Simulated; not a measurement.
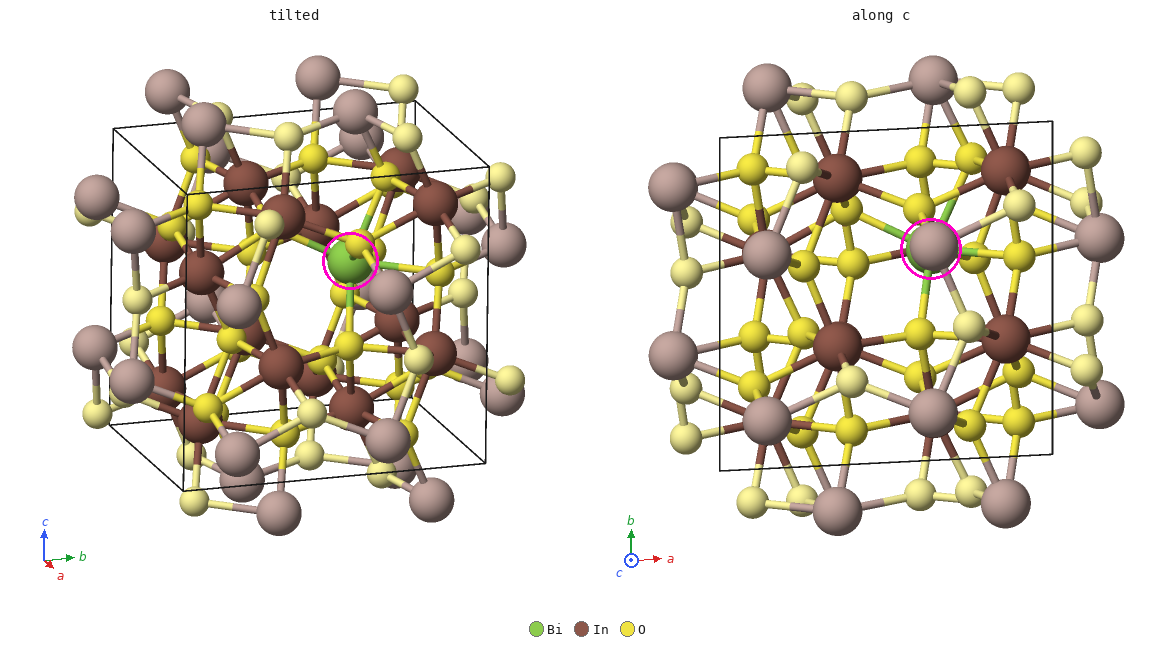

Drawn in the ball-and-stick manner and seen slightly off an axis and along the c axis. Thin lines show the simulation cell, with boundary atoms drawn in all their periodic places. The first bonded neighbours in the surrounding cells are also shown, in fainter colours.

Bonds shown: Bi–O up to 2.78 Å, In–O up to 2.67 Å (cut-off distances).

The composition is In$_{15}$BiO$_{24}$.

Describe the coordination of In.

Answer. Six O.

What sits at the ringed site, and what is around it?

Answer. It is the only bismuth atom in the cell, bonded to six O.

Is the bonded network molecular, chain-like, layered or three-dimensional?

Answer. The bonds build a three-dimensional framework.

Coordination numbers?

Answer. From the bonds in the picture, the coordination numbers come out as O 4.

Source of the structure: a structure listed in the Materials Project, repeated into a supercell with a point defect put in. The atoms were relaxed in a fixed cell with the program, DFT, PBE, plane-wave PAW, scalar-relativistic.

At this level of theory the cell isn't at rest (compressed, at 8 GPa), so its distances can differ from those at equilibrium, the more so the softer the solid.

The run behind this (40 atoms in its input) took 11 min of wall time on one thread of Arm Neoverse V1. The command was `dft run input.yaml --threads 1 --pin off --max-ram 3072MiB --backend cpu --events-out ev --progress --plain --runs-dir out`. The host was shared, and the program was a development build.
